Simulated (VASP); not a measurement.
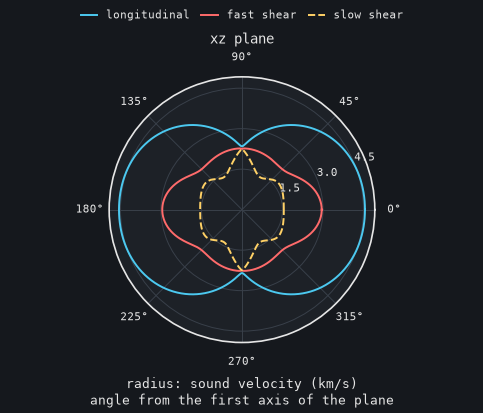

The picture above shows the sound velocities against the direction of travel in the xz plane, from the elastic constants and the density for As, space group R-3m (No. 166).

Starting cell:
```xyz
2
Lattice="1.9041 1.0993 3.6123 -1.9041 1.0993 3.6123 0.0000 -2.1987 3.6123" Properties=species:S:1:pos:R:3 pbc="T T T"
As    0.0000    0.0000    2.4524
As    0.0000    0.0000    8.3845
```

How it was computed, with VASP 6.6.1: plane-wave DFT, no spin polarisation; elastic constants in Voigt order on the axes of the given cell. Level: PBE.

```csv
setting,value
k mesh,7×7×7
occupations,Gaussian
smearing width,0.02 eV
potentials,"VASP PAW PBE potentials, recommended"
wave cutoff,600 eV
read at,relaxed cell
```

The cell shown is the relaxed one, at which the result was read.

> How fast does sound travel along the Cartesian axes?

Along x the longitudinal wave runs at 4.56 km/s and the transverse ones at 2.95 and 1.55 km/s; along y the longitudinal wave runs at 4.62 km/s and the transverse ones at 2.46 and 2.11 km/s; along z the longitudinal wave runs at 2.35 km/s and the transverse ones at 2.25 and 2.25 km/s; along x + y they run at 4.59, 2.77 and 1.77 km/s (density 5.48 g/cm³).

Timing: the PBE elastic-constant run behind this (2 atoms in its input) took 12 min (wall time) on one MPI rank of AMD EPYC 9R45 (Zen 5). Launch command: `mpirun -np 1 vasp_std > vasp.out`. The host was shared, so the time is rough.
